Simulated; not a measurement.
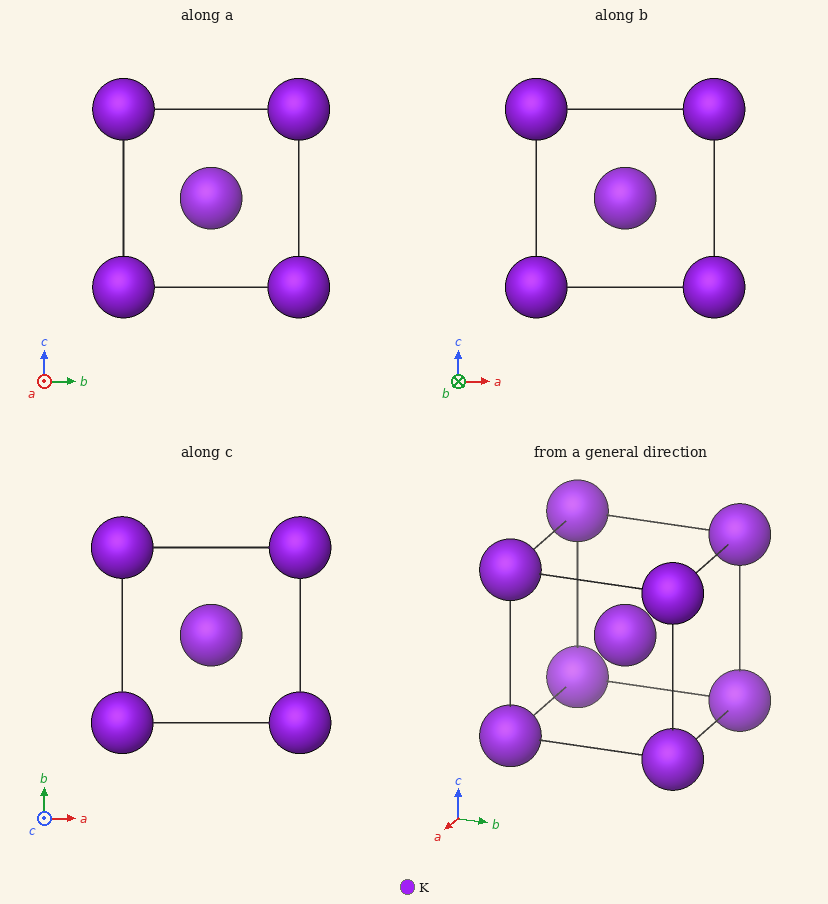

The crystal in a spheres-only representation, seen along the a axis, along the b axis, along the c axis and from a general direction. Lines trace the edges of the drawn cell (a repeat of the simulation cell).

Edges and angles: a = 5.442 Å, b = 5.363 Å, c = 5.442 Å, α = 90.00°, β = 90.00°, γ = 90.00°.

How many atoms does the cell contain?

2 (potassium), counting shared atoms by their share.

If the small displacements are ignored, what structure is it?

Strictly the space group is I4/mmm (No. 139, within 0.01 Å). It is a distorted form of a body-centred cubic structure, space group Im-3m (No. 229) within 0.25 Å: body-centred cubic (W type).

It goes back to a measured structure from the Crystallography Open Database. The cell was then strained or its atoms displaced on purpose. The program was used for an electronic-structure calculation on it.

Run time: the PBE single point behind this took 5.5 s on one thread (processor not recorded). Command: `dft run input.yaml --threads 1 --pin off --max-ram 1331MiB --backend cpu --events-out ev --progress --plain --runs-dir out`. The program was a development build.
